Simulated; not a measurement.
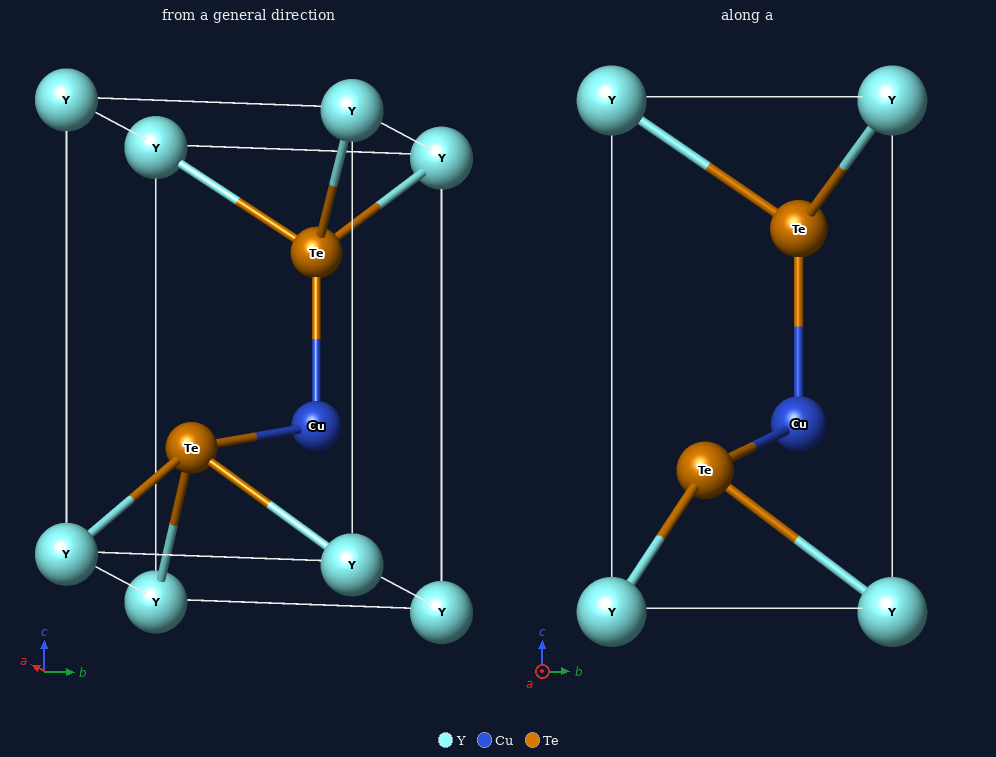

Ball-and-stick model, viewed from a general direction and along the a axis. The edges of the conventional unit cell are marked.

Cell: a = 4.292 Å, b = 4.292 Å, c = 6.773 Å, α = 90.00°, β = 90.00°, γ = 120.00°.

**Count the atoms and give the formula.**

YCuTe$_{2}$. The cell holds 1 Y, 1 Cu, 2 Te, counting shared atoms by their share.

**Space group?**

P3m1 (No. 156), with Y on 1a, Cu on 1b, Te on 1b and Te on 1c.

**How do the bonded atoms link up through the crystal?**

The bonds build a three-dimensional framework.

The cell started as a structure listed in the Materials Project. It is drawn as it came out of a relaxation with the program, DFT, PBEsol, plane waves, PAW.

Cost: the PBEsol relaxation behind this (4 atoms in its input) took 29 s of wall time on 2 threads of Arm Neoverse V2, with a peak memory of 0.42 GiB. The host was shared, so the time is rough. The program was a development build.
